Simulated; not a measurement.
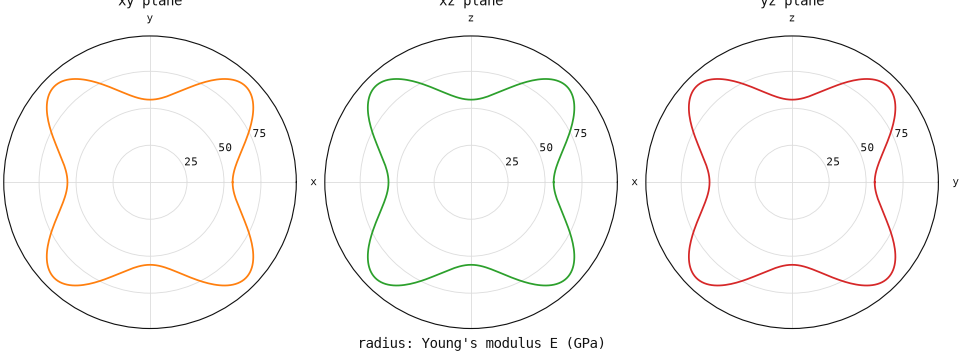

The plot gives the computed Young's modulus as a function of direction in the xy, xz and yz planes.

Computed with an electronic-structure code: all-electron LAPW DFT, no spin polarisation; elastic constants in Voigt order on the axes of the given cell. Level: PBE.

For which of these solids was it computed?
A. SiC, F-43m (No. 216), 10.3 Å³/atom
B. GaN, F-43m (No. 216), 11.4 Å³/atom
C. ZnS, F-43m (No. 216), 19.7 Å³/atom

C, ZnS: E along x, y, z: 55.8, 55.8, 55.8 GPa. The others give: SiC, E along x, y, z: 324, 324, 324 GPa; GaN, E along x, y, z: 164, 164, 164 GPa.

For GaN, limits of the calculation: cell stressed by over 3 GPa.

For SiC, limits of the calculation: cell stressed by over 3 GPa.

Run times: 3 timed runs behind this (PBE elastic-constant; inputs of 2 atoms) took 38 s to 2.3 min of wall time each, on one thread of AMD EPYC 9R45 (Zen 5) or Arm Neoverse V1. The hosts were shared with other jobs. The program was a development build.
